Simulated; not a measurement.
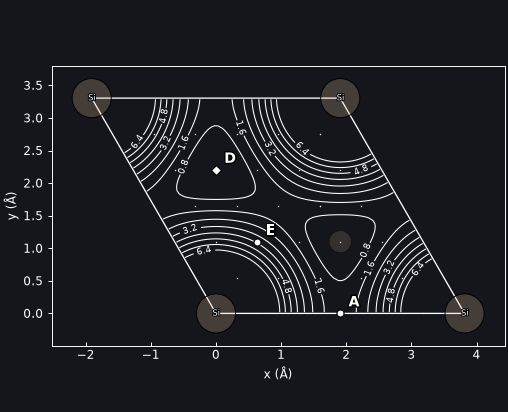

CO on a Si(001) slab cut from the P6_3/mmc phase, its upper half relaxed before the scan (8 atoms of substrate and one adsorbate in a 1 × 1 cell). CO (O end down) is moved over the surface cell at a fixed height above a rigid substrate; the origin of the map has the adsorbate above Si8; the height is held at 3.70 Å. Places are given modulo a cell vector. The map is drawn in real space over the plane of the surface. Grid: 6 × 6 points; 10 points were computed and 26 follow by symmetry. Energies are in meV, from the lowest grid point. With one adsorbate in each 1 × 1 cell, its nearest image is 3.8 Å away, so neighbouring adsorbates interact. At a fixed height the lowest place need not be the adsorption site. Level of theory: DFT PBE+D3(BJ), scalar-relativistic, plane waves, PAW. Settings: cutoff 420 eV, k-mesh 9×9×1, gaussian smearing 0.05 eV, no spin polarisation.

In the figure: contour lines labelled in meV (none above 6.4), dots at the grid points, labelled circles for the atoms of the top layer and small ones for the second layer, the outline of one cell of the plane, lettered points. Between grid points the surface is interpolated.

Is D the lowest point of the computed grid?

Yes. D, at a threefold hollow, (2/6, 4/6) of the cell vectors, has the lowest energy of the grid.

Rank the lettered points by energy, lowest first.

D (0.0 meV), A (1.2 meV), E (3.8 meV).

What kind of point is each of A, D, E: minimum, saddle, maximum or slope?

A: saddle point; D: minimum; E: on a slope. (In these two coordinates alone; a stationary point may lie a little off the grid point.)

PAW datasets: the set soft_1.

Run time: the run behind this (10 atoms in its input) took 11 min on one thread of Arm Neoverse N1. Launch command: `dft run input.yaml --threads 1 --pin off --max-ram 3072MiB --backend cpu --events-out ev --progress --plain --runs-dir out`. The host was shared, so the time is rough. The program was a development build.
